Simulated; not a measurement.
**Geometry relaxation of C10O (part 5 of 5)**

The same run, continued: C10O (slab, 11 atoms in the cell); DFT PBEsol, scalar-relativistic, plane waves, PAW, spin-polarised; cutoff 420 eV, 12×12×1 k-mesh, Gaussian smearing of 0.05 eV, collinear spins. The structure derives from an entry of the Crystallography Open Database. The input holds or restrains some coordinates. It belongs to a series of runs on one base structure; here: O put at a hollow C-C site.

Geometry of the input (Å; fractional positions):
```
2.4988  0.0000  0.0000
-1.2494  2.1640  0.0000
0.0000  0.0000  27.8443
C  0.3333  0.6667  0.3053
C  0.6667  0.3333  0.3240
C  0.6667  0.3333  0.3800
C  0.3333  0.6667  0.3988
C  0.3333  0.6667  0.4547
C  0.6667  0.3333  0.4675
C  0.6667  0.3333  0.5764
C  0.3333  0.6667  0.5767
C  0.3333  0.6667  0.7160
C  0.6667  0.3333  0.7160
O  0.0000  0.0000  0.6816
```

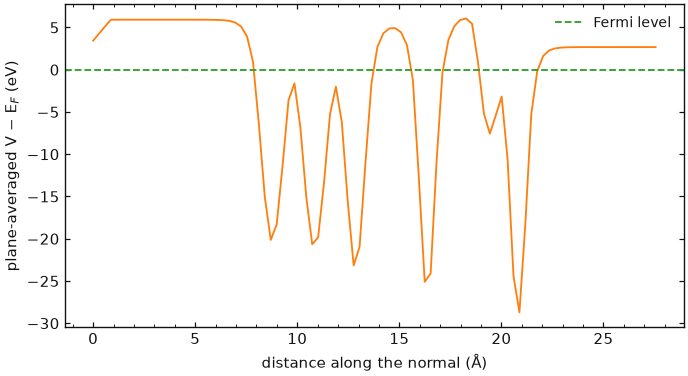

Fig. 1: Plane average of the electrostatic potential energy of an electron across the cell, from the Fermi level. The vacuum level lies 2.68 eV above the Fermi level on the upper side and 5.92 eV on the lower.

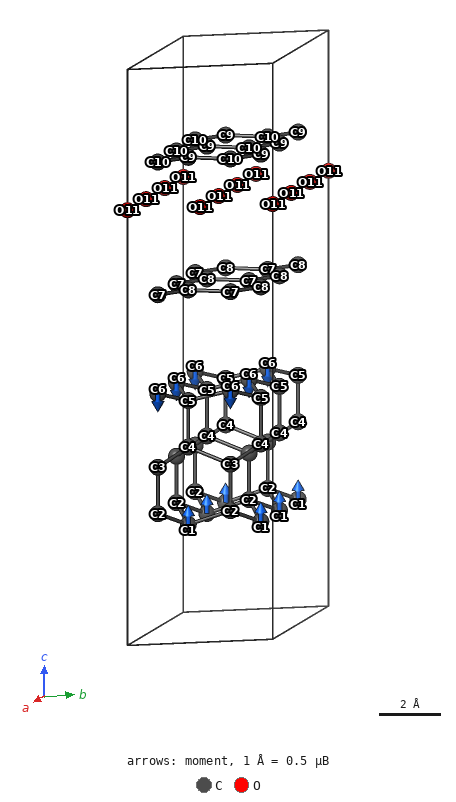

Fig. 2: Magnetic moments of the sites as blue arrows (ball-and-stick view of the 3 × 2 repeat of the cell, with the vacuum cut short, seen slightly off an axis; atoms are numbered from 1 in the order of the input); small moments hardly show. The run is collinear, so the axis drawn is arbitrary. Site moments: C1 (0.34 μB); C6 (−0.32 μB); C4 (−0.06 μB). They are counted near the atoms and needn't add up to the moment of the cell.

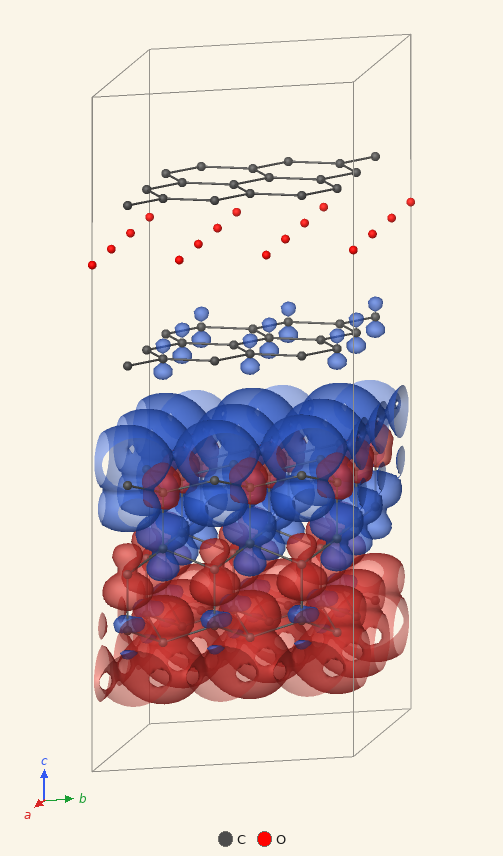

Fig. 3: Isosurfaces of the spin density at +0.015 (red) and −0.015 e/Å³ (blue), seen slightly off an axis. Sticks mark near contacts. The cell of the calculation (11 atoms) carries 0.0 μB net. The fields are those of the smooth PAW valence density.

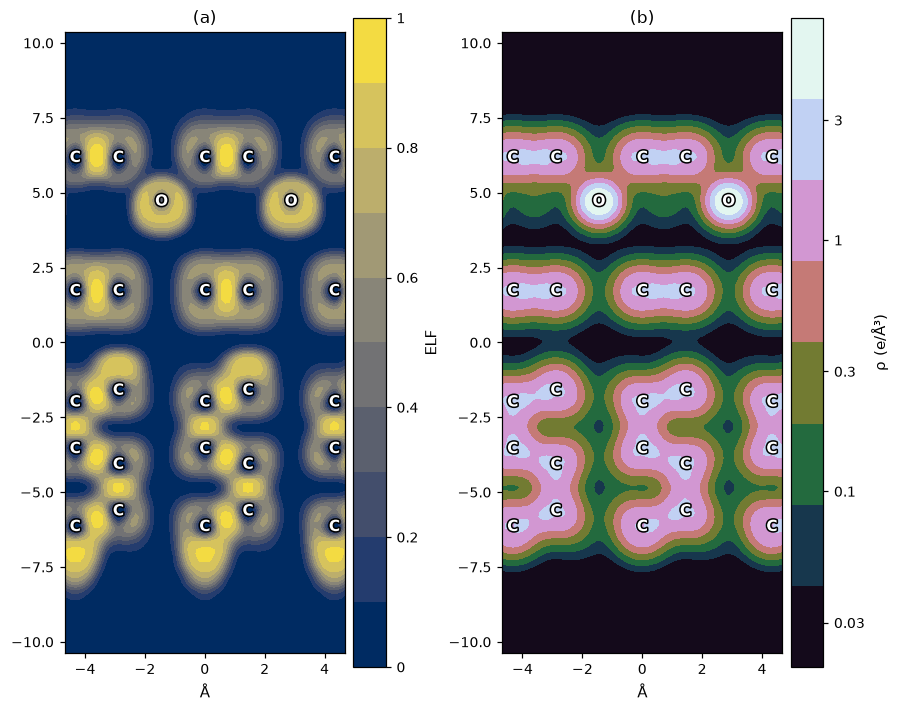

Fig. 4: (a) ELF; (b) valence electron density on the (110) plane of the calculation cell, a cut from vacuum to vacuum. Atoms in the plane: C and O. C–C (1.44 Å): the density is about 2 e/Å³ at the midpoint; the ELF peaks at about 0.95 between the atoms, which marks localised, shared-pair bonding. The density dies away to nearly zero in the vacuum.

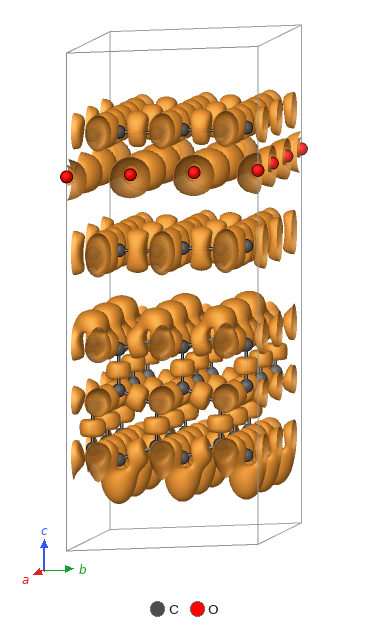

Fig. 5: Isosurface of the ELF at 0.7 (orange), seen slightly off an axis. Only the valence region is drawn (cores and ρ < 0.01 e/Å³ removed). Sticks mark near contacts. Profiles from the grid: C–C (1.44 Å): the ELF peaks at about 0.95 between the atoms, which marks a covalent bond.

Summary

| quantity | value |
| --- | --- |
| outcome | converged under the restraints of the input |
| electrons treated | 46 |
| free energy | −3016.8427 eV |
| work function, top face | 2.68 eV |
| work function, bottom face | 5.92 eV |
| Fermi energy | 2.664 eV |
| gap on the k-point mesh | none (metallic) |
| net moment of the cell | 0.01 μB |
| integrated absolute moment | 1.75 μB |
| final volume | 150.57 Å³ |
| work function (upper face) | 2.68 eV |
| largest force (length of the vector) at the end, held atoms and coordinates included | 4.166 eV/Å |
| hardware | 2 threads of Intel Xeon (Granite Rapids), 192 GiB of memory available, shared host |
| wall time | 93 s (CPU time 3 min) |
| peak memory | 0.7 GiB |

The electronic state found may not be the lowest one. Notes on the run: the exchange-correlation potential is rough where the density is thin.
